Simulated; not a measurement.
## HfCo (space group Pm-3m, No. 221): the states at the Fermi level

Input

```yaml
crystal:
  lattice:
    - [3.164, 0.0, 0.0]
    - [0.0, 3.164, 0.0]
    - [0.0, 0.0, 3.164]
  atoms:
    - { symbol: Hf, position: [0.5, 0.5, 0.5] }
    - { symbol: Co, position: [0.0, 0.0, 0.0], spin: 3.0 }
basis:
  ecutwfc: 420
kpoints:
  mp_grid: { grid: [12, 12, 12] }
hamiltonian:
  xc: lda
scf:
  occupations: { method: gaussian, width: 0.05 }
output:
  forces: true
  eigenvalues: true
  eigenstates:
    nscf_kmesh: { grid: [34, 34, 34] }
    top_band: c6
    de_dk: true
    localisation: true
  stress: true
  populations: true
checkpoint:
  write: ck
  compress: false
  write_wavefunctions: false
  write_every: 100000
magnetization:
  spin_polarized: true
```

Launched as:

```sh
dft run input.yaml --threads 1 --pin off --max-ram 3072MiB --backend cpu --events-out ev --progress --plain --runs-dir out
```

Computed with an electronic-structure code, DFT LDA, scalar-relativistic, plane waves, PAW; levels and slopes on a dense k mesh at the converged density. Collinear spin polarisation. The levels come from a k mesh of 34×34×34 points. Unrelaxed database geometry (residual pressure −14 GPa). Sheets, masses and frequencies are those of this strained cell.

### 1. The sheets

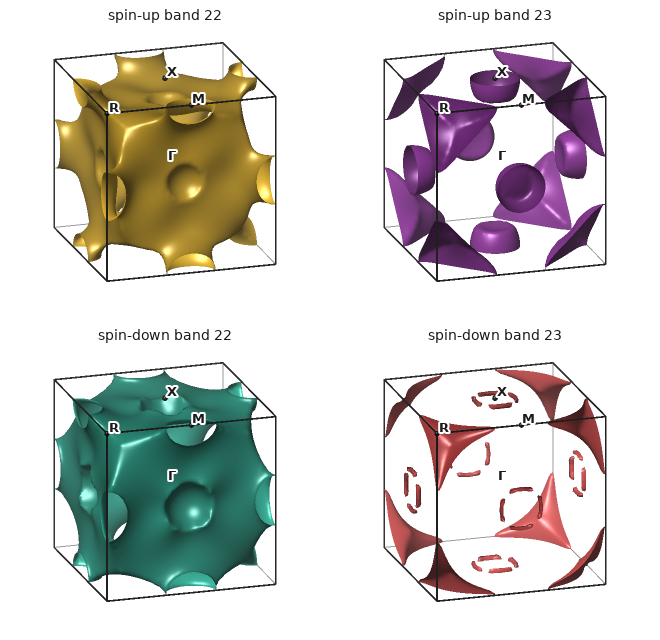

The figure shows the computed Fermi surface of this crystal. Each panel holds one band. The brighter face of a sheet looks towards empty states.

Q: What does each sheet look like, and where are the electron and hole pockets?

A: Four bands cross the Fermi level; this is a three-dimensional metal.

Spin-up band 22: a multiply connected open sheet, with filled and empty regions both running through the repeated zones in all directions (the band is filled at R and X and empty at Γ and M).
Spin-up band 23: one electron pocket centred at R (11 % of the zone) and three electron pockets centred at X (each 1.2 % of the zone).
Spin-down band 22: a multiply connected open sheet, with filled and empty regions both running through the repeated zones in all directions (the band is filled at R and X and empty at Γ and M).
Spin-down band 23: one electron pocket centred at R (4.3 % of the zone) and specks under 0.04 % of the zone, which the mesh doesn't resolve and which may come from the interpolation.
A pocket cut by a face of the zone is counted once with the part on the opposite face.

Q: What does the calculation give for N(E_F) and the Drude plasma frequency?

A: The density of states at the Fermi level is 2.3 states/eV per primitive cell. The intraband plasma frequency is 5.6 eV in all directions.

### 2. The two spins

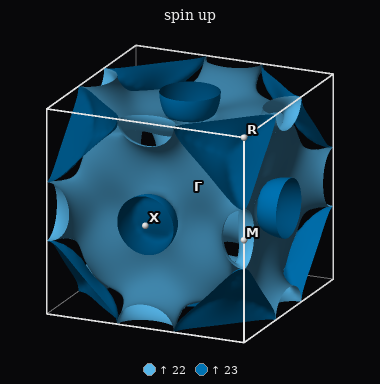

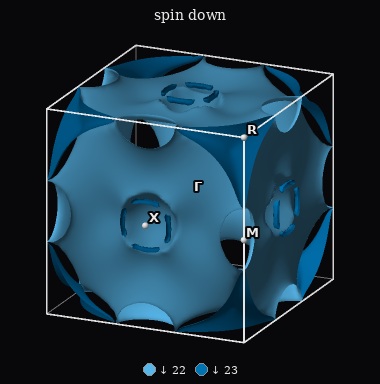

Spin-resolved Fermi surfaces of this crystal; the net moment is 0.4 μB per cell, and spin up is the majority channel.

Q: How do the two spin channels differ at the Fermi level?

A: Spin up has two and spin down two bands crossing, with 0.98 and 1.4 states/eV per cell, so (N↑ − N↓)/(N↑ + N↓) = −0.16.

### 3. Weight on the atoms

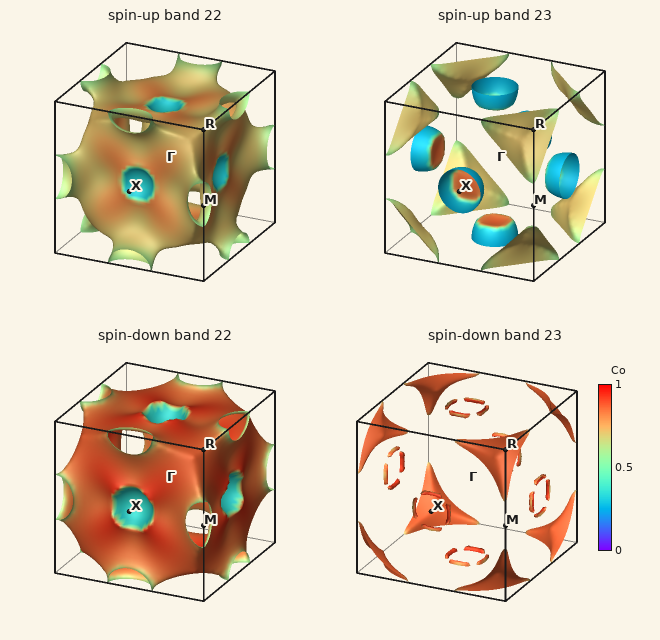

Fermi surface of this crystal, coloured by the weight of the states on Co (Voronoi cells).

Q: On which elements do the states at the Fermi level lie?

A: Spin-up band 22: Co (69 %) and Hf (31 %). Spin-up band 23: Co (60 %) and Hf (40 %). Spin-down band 22: Co (80 %) and Hf (20 %). Spin-down band 23: Co (85 %) and Hf (15 %).

### 4. Speeds

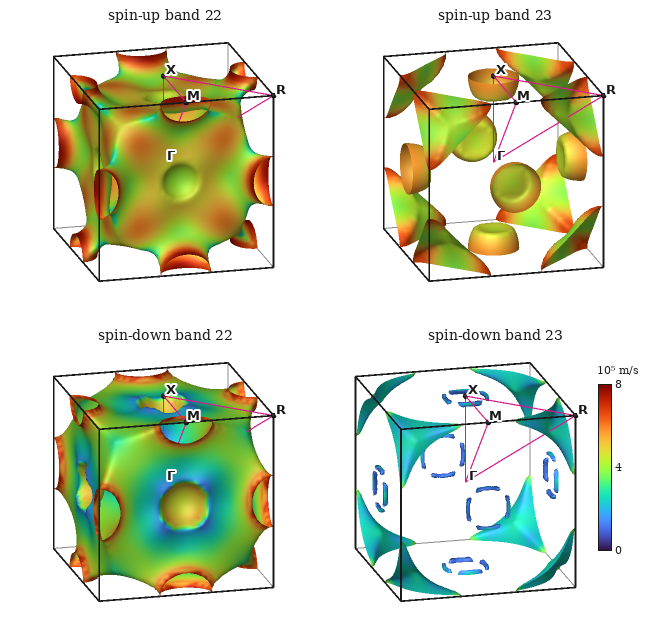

Fermi surface of this crystal, coloured by the Fermi speed.

Q: How fast are the electrons on each sheet?

A: Spin-up band 22: 3.6 to 7.3 × 10⁵ m/s over most of the sheet, 4.8 × 10⁵ m/s on average over states. Spin-up band 23: 3.9 to 6.6 × 10⁵ m/s over most of the sheet, 4.9 × 10⁵ m/s on average over states. Spin-down band 22: 1.9 to 6.5 × 10⁵ m/s over most of the sheet, 3.5 × 10⁵ m/s on average over states. Spin-down band 23: 1.1 to 3.7 × 10⁵ m/s over most of the sheet, 2.2 × 10⁵ m/s on average over states.

Q: Which of these bands adds most to the density of states at the Fermi level?

A: Spin-down band 22, with 1.0 of 2.3 states/eV per cell.

### 5. Cuts and bands

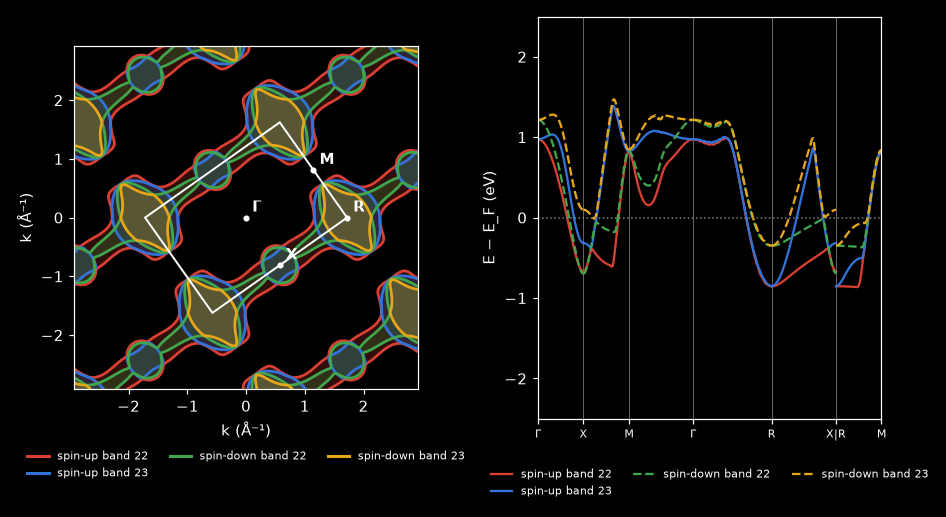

This crystal: cut through the Fermi surface in the plane through Γ, R and M, filled states shaded, and the bands that cross the Fermi level.

Q: Give each band's level at the labelled points, in eV from the Fermi level.

A:
```csv
band,Γ,R,M,X
spin-up band 22,+0.97,−0.85,+0.82,−0.67
spin-up band 23,+0.97,−0.85,+0.82,−0.32
spin-down band 22,+1.22,−0.35,+0.84,−0.70
spin-down band 23,+1.22,−0.35,+0.84,+0.10
```

Negative values are filled states.

The run ends with a net moment of 0.4 μB a cell, the order reached from its starting moments, not necessarily the lowest. Spin-orbit coupling is left out; with Hf it can split, shift or remove sheets. Necks and pockets thinner than about two mesh steps aren't resolved, so separate pockets may in truth be joined.

Cost: 110 s on 1 thread of Arm Neoverse V1 (shared host), peak memory 1 GiB.
